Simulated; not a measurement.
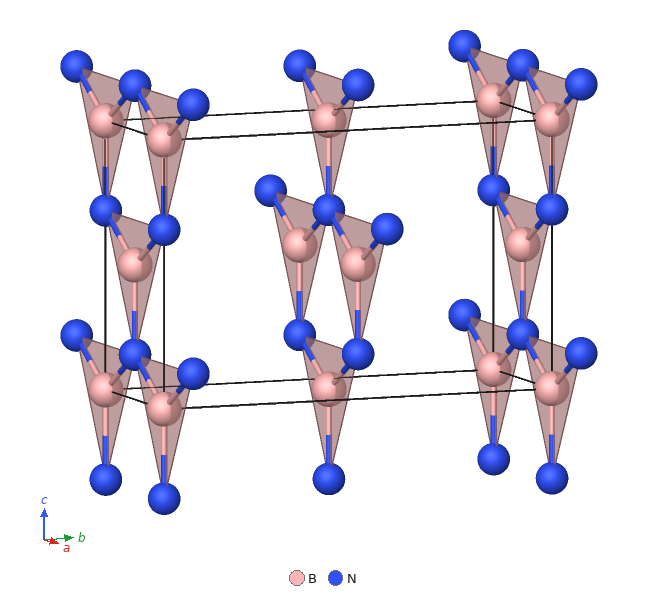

A polyhedral rendering, viewed slightly off an axis. The parallelepiped is the conventional unit cell. A few atoms beyond the faces are included.

BN, space group Fmm2 (No. 42), a = 2.51 Å, b = 6.68 Å, c = 4.34 Å, α = 90.00°, β = 90.00°, γ = 90.00°.

Level of theory and settings: unnamed code, DFT PBE+D3(BJ), scalar-relativistic, plane waves, PAW, plane waves up to 420 eV, k-points about 0.25 Å⁻¹ apart, Gaussian smearing of 0.01 eV, no spin polarisation.

Question: Is the electronic structure metallic or gapped?

Answer: An insulator at this level, with a gap of 3.54 eV.

Question: Would the cell expand or shrink if it could?

Answer: The computed pressure is 0.0 GPa, close to zero.

It goes back to a structure listed in the Materials Project. Earlier steps of the study, as a rule a relaxation of our own, may have changed the cell and positions, so they can lie some per cent off the listed ones. A calculation with the program used it as input.

Timing: a run of the calculation behind this (2 atoms in its input) took 2.8 s (wall time) on 4 threads of Arm Neoverse V1, with a peak memory of 0.34 GiB. The host was shared with other jobs. The program was a development build.
